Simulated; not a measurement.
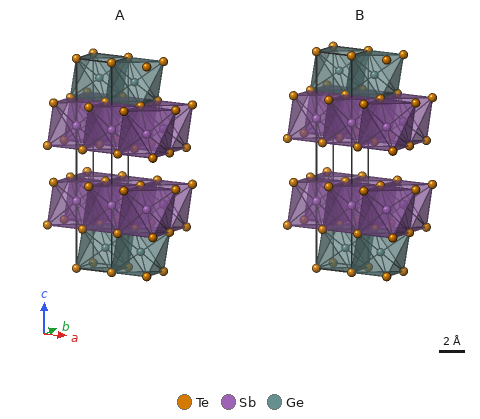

Two geometries of a crystal of Ge2Sb2Te5 (set up in P-3m1), drawn at one scale. One is the start of a relaxation, the other its converged end. A polyhedral model of the cell of the calculation, repeated 2 × 1 × 1 with one cell outlined, seen slightly off an axis.

Theory: Kohn-Sham DFT of a periodic cell, PBE, built-in PAW. Settings: plane-wave cutoff 420 eV; k-point mesh 7 × 7 × 2; occupations fermi-dirac; smearing width 0.05 eV; no spin polarisation; cell and atoms relaxed; force threshold 0.01 eV/Å; at most 40 steps.

**Which geometry has the lower energy?**

Structure B is the relaxed one. The run lets cell and atoms move. The largest moves relative to the cell, 0.25 Å, are those of Te atoms. Largest moves by element: Te 0.25 Å, Sb 0.19 Å, Ge 0.08 Å. The drawn cell changes as follows: a = b 4.294 → 4.292 Å (0.0 %), c 17.101 → 17.665 Å (+3.3 %); the volume changes by +3.2 %. Among the contacts that change: Ge–Te 3.040 → 3.025 Å, Sb–Te 3.202 → 3.209 Å. The space group stays P-3m1 (No. 164). After 5 accepted moves (6 points after the start) the energy has fallen by 4.2 meV per atom. The largest force component goes from 0.091 to 0.0023 eV/Å. Pressure: 0.32 GPa at the start and 0.01 GPa at the end. At 1 point the geometry stayed and the basis and grid were re-selected for the new cell (energy shift of 0.2 meV per atom at most each time). Cost: 45 s on 4 threads of Arm Neoverse V1, on a shared host, peak memory 1 GiB.

Limits of the set-up: without a dispersion correction the spacing of layers or molecules that only dispersion holds together is unreliable.
